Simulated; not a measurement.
The structure in question:

```cif
data_structure
_symmetry_space_group_name_H-M 'P 1'
_symmetry_Int_Tables_number 1
_cell_length_a 2.9859
_cell_length_b 2.9859
_cell_length_c 7.6002
_cell_angle_alpha 90.000
_cell_angle_beta 90.000
_cell_angle_gamma 120.000
_cell_volume 58.68
loop_
_atom_site_label
_atom_site_type_symbol
_atom_site_fract_x
_atom_site_fract_y
_atom_site_fract_z
_atom_site_occupancy
Al1 Al 0.00000 0.00000 0.78091 1
Al2 Al 0.00000 0.00000 0.21909 1
O1 O 0.33333 0.66667 0.70452 1
O2 O 0.66667 0.33333 0.29548 1
O3 O 0.00000 0.00000 0.00000 1
```

Question: What would you see if this were drawn?

Answer: The formula is Al2O3. The structure has P-3m1 (No. 164) symmetry and a primitive hexagonal lattice. The cell has 5 atoms, namely 2 Al, 3 O. The polyhedra are AlO4 tetrahedra; they share corners. The neighbours of Al are four O in a distorted tetrahedral arrangement at 1.67 to 1.82 Å. O takes two kinds of site: 2d with three Al in a trigonal pyramidal arrangement at 1.82 Å; 1a with two Al in a linear arrangement at 1.67 Å. The contacts within bonding distance build Al2O3 layers parallel to (001).

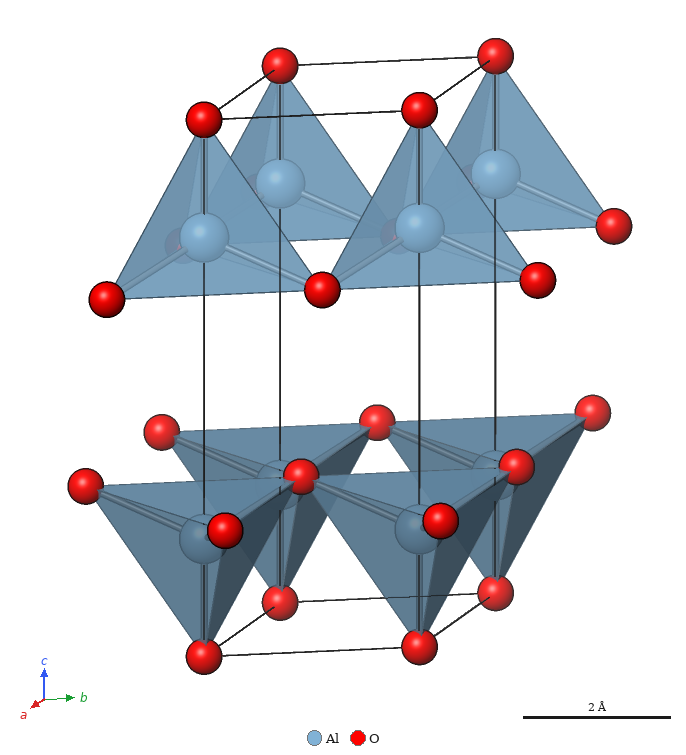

The figure gives a polyhedral picture of the atoms, viewed slightly off an axis. Thin lines show the conventional unit cell, with boundary atoms drawn in all their periodic places. A few atoms beyond the faces are included.

It goes back to a structure listed in the Materials Project. Relaxation method: unnamed code, DFT r2SCAN, scalar-relativistic, plane waves, PAW.

Timing: a run of the r2SCAN cell relaxation behind this (5 atoms in its input) took 49 s of wall time on one thread of Arm Neoverse V2, with a peak memory of 0.52 GiB. The command was `dft run input.yaml --threads 1 --pin off --max-ram 2560MiB --backend cpu --events-out ev --progress --plain --runs-dir out`. The host was shared, so the time is rough. The program was a development build.
